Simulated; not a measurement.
Density-of-states calculation, with input and output: Ta2Si (part 2 of 2)

The same run, continued: Ta2Si (6 atoms in the cell); DFT PBE0 + D4, scalar-relativistic, plane waves, PAW, no spin polarisation; cutoff 420 eV, 6×6×6 k-mesh, Gaussian smearing of 0.05 eV. The structure derives from a Materials Project entry.

Geometry of the input (Å; fractional positions):
```
-3.0798  3.0798  2.5367
3.0798  -3.0798  2.5367
3.0798  3.0798  -2.5367
Si 0.2500  0.2500  0.0000
Si 0.7500  0.7500  0.0000
Ta 0.6632  0.8368  0.5000
Ta 0.8368  0.3368  0.1736
Ta 0.3368  0.1632  0.5000
Ta 0.1632  0.6632  0.8264
```

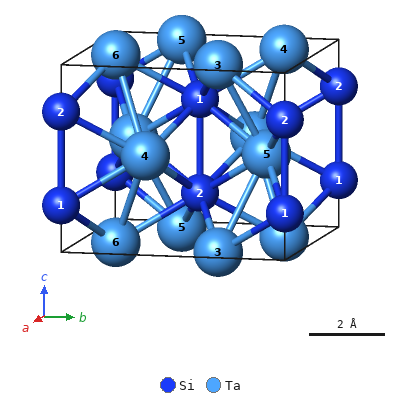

*The structure (ball-and-stick view of the cell 2 times as large as that of the calculation, set on its symmetry axes, seen at an oblique angle; atoms are numbered from 1 in the order of the input). An atom can appear more than once, as a periodic image.*

## Log, continued
```
SCF iter   1: F=—  HF=-41000.377178 eV  |F-HF|=—  |Δ(HF+E_count)|=         —  Δρ=8.47e-5  dr2=6.16e-5  ethr=7.12e-7  ⟨swp⟩=4.3  Hψ=2863  notcnv=0
preconditioner: auto → none  [insulator: Δε(μ)=0.053 eV  Ē_g=9.461 eV  σ=0.050 eV  W_gap=0.53  n_scr=18 (ndim 8)  ℏωp=20.0 eV  f_vac=0.000  D(μ)=0.50/eV (n_scr^D=0)]
SCF iter   2: F=—  HF=-41000.377177 eV  |F-HF|=—  |Δ(HF+E_count)|=   1.86e-6  Δρ=2.41e-5  dr2=5.60e-5  ethr=8.44e-9  ⟨swp⟩=3.1  Hψ=2586  notcnv=0
SCF iter   3: F=—  HF=-41000.378483 eV  |F-HF|=—  |Δ(HF+E_count)|=   1.31e-3  Δρ=4.77e-5  dr2=7.19e-5  ethr=4.04e-10  ⟨swp⟩=4.8  Hψ=3985  notcnv=0
SCF iter   4: F=—  HF=-41000.378588 eV  |F-HF|=—  |Δ(HF+E_count)|=   1.05e-4  Δρ=7.91e-5  dr2=9.39e-4  ethr=4.04e-10  ⟨swp⟩=4.1  Hψ=3153  notcnv=0
SCF iter   5: F=—  HF=-41000.378587 eV  |F-HF|=—  |Δ(HF+E_count)|=   1.67e-6  Δρ=2.42e-5  dr2=2.68e-7  ethr=4.04e-10  ⟨swp⟩=4.0  Hψ=3535  notcnv=0
SCF iter   6: F=—  HF=-41000.378586 eV  |F-HF|=—  |Δ(HF+E_count)|=   1.10e-7  Δρ=2.92e-6  dr2=4.02e-9  ethr=4.04e-10  ⟨swp⟩=3.0  Hψ=2767  notcnv=0
SCF iter   7: F=—  HF=-41000.378586 eV  |F-HF|=—  |Δ(HF+E_count)|=   1.22e-9  Δρ=5.71e-7  dr2=5.45e-10  ethr=6.71e-12  ⟨swp⟩=3.4  Hψ=3389  notcnv=0
SCF iter   8: F=-41000.378586 eV  HF=-41000.378586 eV  |F-HF|=1.46e-11  |Δ(HF+E_count)|=  1.75e-10  Δρ=1.73e-7  dr2=2.82e-11  ethr=1.09e-12 (applied; sched 1.00e-12)  ⟨swp⟩=3.0  Hψ=2647  notcnv=0
SCF 4 converged in 8 iterations: F = -41000.378586 eV  dr2 = 2.82e-11
  Residual-converged pass: ⟨swp⟩=3.0  Hψ=2930  notcnv=0  max |occ|·‖R‖ = 2.6e-7 eV (tolerance 2.7e-7 eV)  dr2=2.93e-11  dr2_onsite=1.55e-12  max |Δocc| = 4.8e-13
hybrid outer 3: dexx = +5.488e-4 eV, tail = 3.63e-3 eV, Δε = 3.46e-2 eV (about 1.58e-1 eV left of the loop's levels), ΔF = 4.75e-3 eV/Å (tail 1.40e-1)
Frozen-core exchange: fock
SCF iter   1: F=—  HF=-41000.379541 eV  |F-HF|=—  |Δ(HF+E_count)|=         —  Δρ=1.60e-4  dr2=4.79e-4  ethr=1.46e-5  ⟨swp⟩=2.2  Hψ=2705  notcnv=0
preconditioner: auto → none  [insulator: Δε(μ)=0.106 eV  Ē_g=9.462 eV  σ=0.050 eV  W_gap=0.74  n_scr=18 (ndim 8)  ℏωp=20.0 eV  f_vac=0.000  D(μ)=0.35/eV (n_scr^D=0)]
SCF iter   2: F=—  HF=-41000.379534 eV  |F-HF|=—  |Δ(HF+E_count)|=   7.67e-6  Δρ=7.48e-5  dr2=4.55e-4  ethr=3.63e-8  ⟨swp⟩=3.0  Hψ=2551  notcnv=0
SCF iter   3: F=—  HF=-41000.379533 eV  |F-HF|=—  |Δ(HF+E_count)|=   7.50e-7  Δρ=1.42e-5  dr2=1.52e-7  ethr=3.88e-9  ⟨swp⟩=3.0  Hψ=2434  notcnv=0
SCF iter   4: F=—  HF=-41000.379533 eV  |F-HF|=—  |Δ(HF+E_count)|=   4.50e-8  Δρ=2.52e-6  dr2=3.22e-9  ethr=2.54e-10  ⟨swp⟩=3.5  Hψ=2722  notcnv=0
SCF iter   5: F=—  HF=-41000.379533 eV  |F-HF|=—  |Δ(HF+E_count)|=  7.93e-10  Δρ=5.05e-7  dr2=1.60e-10  ethr=5.37e-12  ⟨swp⟩=3.3  Hψ=3207  notcnv=0  defer=1
SCF iter   6: F=-41000.379533 eV  HF=-41000.379533 eV  |F-HF|=2.18e-11  |Δ(HF+E_count)|=  6.55e-11  Δρ=1.02e-7  dr2=4.55e-12  ethr=1.00e-12  ⟨swp⟩=2.4  Hψ=2265  notcnv=0
SCF 5 converged in 6 iterations: F = -41000.379533 eV  dr2 = 4.55e-12
  Residual-converged pass: ⟨swp⟩=5.0  Hψ=4079  notcnv=0  max |occ|·‖R‖ = 9.8e-9 eV (tolerance 1.0e-8 eV)  dr2=5.24e-12  dr2_onsite=6.38e-13  max |Δocc| = 1.3e-13
hybrid outer 4: dexx = +1.268e-3 eV, tail = inf eV, Δε = 7.31e-2 eV (about 1.52e-1 eV left of the loop's levels), ΔF = 1.20e-4 eV/Å (tail inf)
Frozen-core exchange: fock
SCF iter   1: F=—  HF=-41000.380933 eV  |F-HF|=—  |Δ(HF+E_count)|=         —  Δρ=9.09e-5  dr2=1.87e-4  ethr=8.28e-6  ⟨swp⟩=2.2  Hψ=2705  notcnv=0
preconditioner: auto → none  [insulator: Δε(μ)=0.349 eV  Ē_g=9.462 eV  σ=0.050 eV  W_gap=0.84  n_scr=18 (ndim 8)  ℏωp=20.0 eV  f_vac=0.000  D(μ)=0.42/eV (n_scr^D=0)]
SCF iter   2: F=—  HF=-41000.381210 eV  |F-HF|=—  |Δ(HF+E_count)|=   2.77e-4  Δρ=1.49e-4  dr2=2.33e-4  ethr=8.54e-9  ⟨swp⟩=3.1  Hψ=2395  notcnv=0
SCF iter   3: F=—  HF=-41000.381205 eV  |F-HF|=—  |Δ(HF+E_count)|=   5.14e-6  Δρ=6.16e-5  dr2=2.14e-4  ethr=8.54e-9  ⟨swp⟩=3.0  Hψ=2617  notcnv=0
SCF iter   4: F=-41000.381522 eV  HF=-41000.381523 eV  |F-HF|=1.17e-6  |Δ(HF+E_count)|=   3.18e-4  Δρ=6.10e-5  dr2=3.76e-6  ethr=2.92e-9  ⟨swp⟩=3.5  Hψ=2616  notcnv=0
SCF 6 stopped early in 4 iterations: F = -41000.381522 eV  dr2 = 3.76e-6
  Residual-converged pass: ⟨swp⟩=3.6  Hψ=3179  notcnv=0  max |occ|·‖R‖ = 6.5e-6 eV (tolerance 6.7e-6 eV)  dr2=3.76e-6  dr2_onsite=4.87e-8  max |Δocc| = 4.2e-14
hybrid outer 5: dexx = +8.331e-4 eV, tail = inf eV, Δε = 1.75e-1 eV (about 3.47e1 eV left of the loop's levels), ΔF = 7.30e-3 eV/Å (tail inf)
Frozen-core exchange: fock
SCF iter   1: F=—  HF=-41000.381534 eV  |F-HF|=—  |Δ(HF+E_count)|=         —  Δρ=2.93e-5  dr2=6.49e-7  ethr=6.37e-8  ⟨swp⟩=3.7  Hψ=2774  notcnv=0
preconditioner: auto → none  [insulator: Δε(μ)=0.280 eV  Ē_g=9.462 eV  σ=0.050 eV  W_gap=0.75  n_scr=18 (ndim 8)  ℏωp=20.0 eV  f_vac=0.000  D(μ)=0.33/eV (n_scr^D=0)]
SCF iter   2: F=—  HF=-41000.381534 eV  |F-HF|=—  |Δ(HF+E_count)|=   1.78e-7  Δρ=5.01e-6  dr2=1.32e-7  ethr=8.63e-10  ⟨swp⟩=3.0  Hψ=2502  notcnv=0
SCF iter   3: F=—  HF=-41000.381534 eV  |F-HF|=—  |Δ(HF+E_count)|=   2.02e-9  Δρ=4.96e-7  dr2=1.23e-7  ethr=1.43e-11  ⟨swp⟩=3.6  Hψ=2661  notcnv=0
SCF iter   4: F=—  HF=-41000.381534 eV  |F-HF|=—  |Δ(HF+E_count)|=   4.63e-7  Δρ=4.68e-6  dr2=2.84e-8  ethr=1.56e-12 (applied; sched 1.00e-12)  ⟨swp⟩=5.0  Hψ=3727  notcnv=0
SCF iter   5: F=—  HF=-41000.381534 eV  |F-HF|=—  |Δ(HF+E_count)|=   3.40e-9  Δρ=9.45e-7  dr2=1.69e-8  ethr=1.47e-12 (applied; sched 1.00e-12)  ⟨swp⟩=4.0  Hψ=3523  notcnv=0
SCF iter   6: F=—  HF=-41000.381534 eV  |F-HF|=—  |Δ(HF+E_count)|=  5.24e-10  Δρ=1.45e-7  dr2=1.53e-8  ethr=1.10e-12 (applied; sched 1.00e-12)  ⟨swp⟩=3.1  Hψ=2660  notcnv=0
SCF iter   7: F=—  HF=-41000.381534 eV  |F-HF|=—  |Δ(HF+E_count)|=   5.33e-8  Δρ=1.77e-6  dr2=3.57e-9  ethr=1.39e-12 (applied; sched 1.00e-12)  ⟨swp⟩=4.2  Hψ=3300  notcnv=0
SCF iter   8: F=—  HF=-41000.381534 eV  |F-HF|=—  |Δ(HF+E_count)|=  3.71e-10  Δρ=7.79e-8  dr2=2.24e-9  ethr=1.00e-12  ⟨swp⟩=2.3  Hψ=2260  notcnv=0
Mixer restart at iter 8: flushing history
SCF iter   9: F=—  HF=-41000.381534 eV  |F-HF|=—  |Δ(HF+E_count)|=   7.41e-9  Δρ=6.96e-7  dr2=5.86e-10  ethr=1.10e-12 (applied; sched 1.00e-12)  ⟨swp⟩=3.6  Hψ=2615  notcnv=0
SCF iter  10: F=—  HF=-41000.381534 eV  |F-HF|=—  |Δ(HF+E_count)|=   1.14e-9  Δρ=3.94e-7  dr2=1.20e-10  ethr=1.00e-12  ⟨swp⟩=2.7  Hψ=2296  notcnv=0
SCF iter  11: F=-41000.381534 eV  HF=-41000.381534 eV  |F-HF|=7.28e-12  |Δ(HF+E_count)|=  1.96e-10  Δρ=3.74e-8  dr2=2.14e-12  ethr=1.00e-12  ⟨swp⟩=2.1  Hψ=2249  notcnv=0
SCF 7 converged in 11 iterations: F = -41000.381534 eV  dr2 = 2.14e-12
  Residual-converged pass: ⟨swp⟩=5.0  Hψ=3748  notcnv=0  max |occ|·‖R‖ = 9.9e-9 eV (tolerance 1.0e-8 eV)  dr2=1.97e-12  dr2_onsite=2.99e-14  max |Δocc| = 7.5e-22
hybrid outer 6: dexx = +7.924e-7 eV, tail = 6.31e-6 eV, Δε = 9.04e-3 eV (about 4.78e-4 eV left of the loop's levels), ΔF = 8.15e-4 eV/Å (tail 3.49e-3)
Frozen-core exchange: fock
SCF iter   1: F=—  HF=-41000.381534 eV  |F-HF|=—  |Δ(HF+E_count)|=         —  Δρ=8.98e-8  dr2=5.68e-12  ethr=2.74e-12  ⟨swp⟩=8.8  Hψ=4168  notcnv=0
preconditioner: auto → none  [insulator: Δε(μ)=0.279 eV  Ē_g=9.462 eV  σ=0.050 eV  W_gap=0.75  n_scr=18 (ndim 8)  ℏωp=20.0 eV  f_vac=0.000  D(μ)=0.33/eV (n_scr^D=0)]
SCF iter   2: F=-41000.381534 eV  HF=-41000.381534 eV  |F-HF|=1.46e-11  |Δ(HF+E_count)|=  7.28e-12  Δρ=5.33e-8  dr2=1.33e-12  ethr=1.00e-12  ⟨swp⟩=2.0  Hψ=2247  notcnv=0
SCF 8 converged in 2 iterations: F = -41000.381534 eV  dr2 = 1.33e-12
  Residual-converged pass: ⟨swp⟩=2.7  Hψ=2274  notcnv=0  max |occ|·‖R‖ = 2.7e-7 eV (tolerance 2.7e-7 eV)  dr2=1.36e-12  dr2_onsite=2.07e-14  max |Δocc| = 1.7e-23
hybrid outer 7: dexx = +7.805e-12 eV, tail = 5.76e-12 eV, Δε = 3.18e-6 eV (about 1.36e-6 eV left of the loop's levels), ΔF = 1.53e-5 eV/Å (tail 8.75e-6)
hybrid SCF converged: 7 outer / 42 inner (+7 warm-up), last move |dexx| = 7.81e-12 eV, tail = 5.76e-12 eV
Stability not checked: this state was not tested for a lower state beside it, because the functional holds exact exchange (a hybrid, or Hartree-Fock), whose exchange loop this test does not read (fock_operator; see scf.lower_state_search)
Free energy (F): -41000.381534 eV
Frozen-core exchange: fock
Harris-Foulkes:  -41000.381534 eV  (|F-HF|=1.46e-11)
Internal energy: -41000.381118 eV  (E = F + TS)
E sigma→0 (E₀):  -41000.381326 eV
Entropy (-TS):   -0.000416 eV (-0.069 meV/atom)
Fermi energy:    17.587289 eV
--- Per-component energies (eV) ---
  E_band       = -548.363566
  E_kinetic    = 1545.089997
  E_local      = -2461.960884  (includes V_loc(G=0)·N_el)
  E_nonlocal   = 114.737355
  E_hartree    = 877.891231
  E_xc         = -763.181034
  E_vxc        = -707.824071  (∫ρ·V_xc dr)
  E_exx        = -179.977604  (= α·E_x^exact, valence–valence)
  E_paw        = -34649.170505  (= ΣΔE_a)
  E_vpaw       = -434.233813  (= ΣTr[D̂ρ^β])
  E_aug_tail   = 0.000603  (compensation charges beyond the density's cutoff)
  E_ewald      = -5468.114983
  E_disp       = -2.111952  (pairwise vdW)
  E_core_change = -13.583340  (= ΣΔE_core)
  E_smearing   = -0.000416  (= −TS)
  E_closure    = -0.000000  (closes the sum)
  Σ components = -41000.381534   (vs F -41000.381534, Δ=0.00e0)
--- Forces (eV/Å), atoms counted from 1 ---
  atom   1  Si    -0.00000000     0.00000000     0.00000000
  atom   2  Si     0.00000000    -0.00000000     0.00000000
  atom   3  Ta    -0.17392488     0.17392488    -0.00000000
  atom   4  Ta    -0.17392488    -0.17392488     0.00000000
  atom   5  Ta     0.17392488    -0.17392488    -0.00000000
  atom   6  Ta     0.17392488     0.17392488     0.00000000
  max |Σ_I F_I| component: 2.78e-17 eV/Å
--- Stress (GPa, compression-positive) ---
       -4.019103       0.000000       0.000000
        0.000000      -4.019103      -0.000000
       -0.000000       0.000000      -5.101363
  P = ⅓ Tr σ = -4.3799 GPa (-43.799 kbar)
--- Band table (eV; the first three rows and the last of 30) ---
  k-point 0: bands = ["-54.4669", "-54.4170", "-54.3695", "-54.3695", "-19.8185", "-19.8163", "-19.8163", "-19.7377", "-19.7377", "-19.7006", "-19.6978", "-19.5486", "-19.4336", "-19.1464", "-19.1275", "-19.1275", "3.4873", "8.6286", "11.4414", "11.5756", "12.1836", "12.1836", "14.0127", "14.0127", "14.0964", "14.1331", "14.1331", "14.6556", "17.8424", "17.9678", "19.1872", "19.7456", "19.7456", "19.8609", "19.8609", "20.0544", "22.1724", "22.8854", "24.2710", "24.4953", "24.5266", "24.7165", "24.7165", "24.9542", "24.9542"]
  k-point 1: bands = ["-54.4621", "-54.4170", "-54.3742", "-54.3695", "-19.8631", "-19.8162", "-19.7741", "-19.7722", "-19.7383", "-19.6746", "-19.6583", "-19.5690", "-19.3894", "-19.1700", "-19.1546", "-19.1291", "3.7431", "8.7869", "10.6074", "10.9376", "12.6898", "12.8055", "13.7929", "13.8965", "14.0822", "14.1488", "14.2444", "14.5597", "17.1739", "18.1396", "18.8554", "18.8636", "19.2316", "20.3001", "20.9010", "21.0344", "22.7729", "22.9708", "23.5314", "23.7516", "23.9953", "24.3351", "24.4954", "24.6729", "25.6163"]
  k-point 2: bands = ["-54.4516", "-54.4155", "-54.3866", "-54.3695", "-19.8477", "-19.8256", "-19.7947", "-19.7659", "-19.7395", "-19.6699", "-19.6072", "-19.5897", "-19.3061", "-19.2511", "-19.1817", "-19.1343", "4.3654", "9.1591", "9.3892", "10.4162", "12.6305", "13.1188", "13.2672", "13.7806", "14.0131", "14.3102", "14.5394", "14.8053", "17.9377", "18.1169", "18.1440", "18.2668", "18.7873", "20.8970", "21.5780", "22.1654", "22.1967", "23.1528", "23.3831", "23.4848", "23.5051", "23.8388", "23.9751", "24.4412", "26.0591"]
  k-point 29: bands = ["-54.4112", "-54.4112", "-54.4010", "-54.4005", "-20.0011", "-19.9469", "-19.8256", "-19.7003", "-19.7003", "-19.5881", "-19.5040", "-19.4502", "-19.2666", "-19.2666", "-19.2313", "-19.2313", "5.8046", "8.9134", "9.8237", "9.8237", "10.4143", "12.9826", "12.9826", "13.2374", "14.5880", "15.4860", "15.8540", "16.0118", "16.0505", "16.0505", "17.1735", "18.4321", "18.7957", "18.7957", "21.1968", "21.9151", "21.9151", "21.9881", "22.0524", "22.0524", "23.1662", "24.5866", "24.6652", "26.1198", "27.6772"]
--- Löwdin populations: 6 sites ---
  site symbol       q [e]
     0     Si      4.2024
     1     Si      4.2024
     2     Ta     12.7362
     3     Ta     12.7362
     4     Ta     12.7362
     5     Ta     12.7362
  spilling = 0.010841 (of n_electrons = 60.000000)
```

## Key numbers

| quantity | value |
| --- | --- |
| outcome | converged |
| space group (tolerance 0.01 Å) | I4/mcm (140) |
| electrons treated | 60 |
| free energy | −41000.3815 eV |
| dispersion energy | −2.1120 eV |
| Fermi energy | 17.587 eV |
| gap on the k-point mesh | none (metallic) |
| pressure | −4.38 GPa |
| largest force (length of the vector) | 0.246 eV/Å |
| hardware | 4 threads of Arm Neoverse V1, 24 GiB of memory available, shared host |
| wall time | 1.8 min (CPU time 6.5 min) |
| peak memory | 3.5 GiB |

The program warns: the exchange loop's threshold is looser than advised for the stress; the SCF threshold is looser than advised for the printed stress. Spin–orbit coupling is left out, which matters for Ta.
